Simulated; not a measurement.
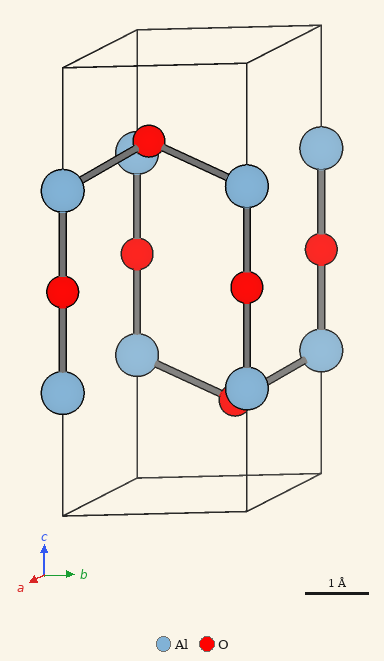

Normal modes of solid Al$_{2}$O$_{3}$, space group P-3m1 (No. 164), at the zone centre. The picture is a ball-and-stick view of the cell of the calculation, seen slightly off an axis.

These are results of DFT LDA, scalar-relativistic, plane waves, PAW, not measurements. (plane-wave cutoff 420 eV; k-point mesh 12 × 12 × 4; occupations gaussian; smearing width 0.05 eV; no spin polarisation)

Frequencies are those without the non-analytic (LO–TO) term.

### Give the spectrum at this point.

The calculation's cell holds 5 atoms, so there are 12 optical modes, in 8 levels. The optical modes span 2E_g + 2E_u + 2A₁g + 2A₂u. No level is unstable.

| level | symmetry | frequency (cm⁻¹) | activity |
| --- | --- | --- | --- |
| 1 | E_g | 48 | Raman-active |
| 2 | E_u | 86 | infrared-active |
| 3 | A₁g | 384 | Raman-active |
| 4 | A₂u | 497 | infrared-active |
| 5 | E_u | 633 | infrared-active |
| 6 | E_g | 635 | Raman-active |
| 7 | A₁g | 764 | Raman-active |
| 8 | A₂u | 1156 | infrared-active |

The modes drawn as arrows (one member of each degenerate set), 6 of the levels:

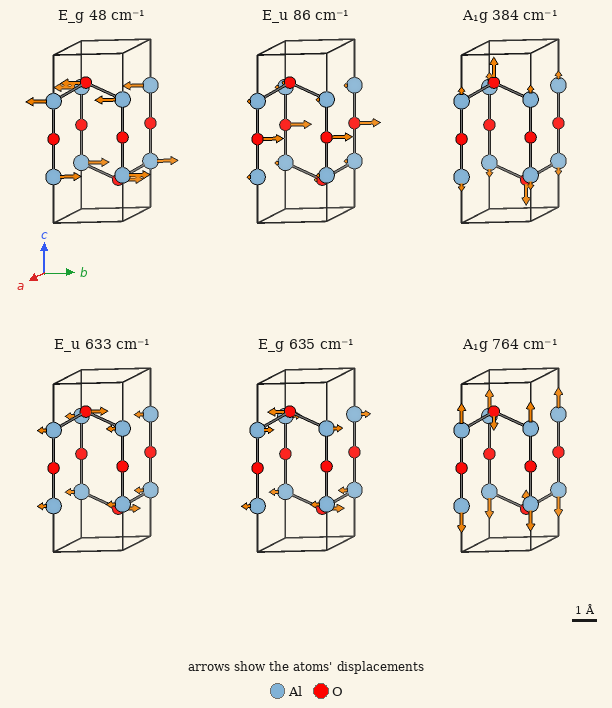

Limits of the set-up: without a dispersion correction the spacing of layers or molecules that only dispersion holds together is unreliable.

The LDA phonon run behind this took 31 s (wall time) on 2 threads of virtual AMD Turin (Zen 5), with a peak memory of 0.51 GiB. Launch command: `dft run input.yaml --threads 2 --pin off --max-ram 5120MiB --backend cpu --events-out ev --progress --plain --runs-dir out`. The host was shared, so the time is rough. The program was a development build.
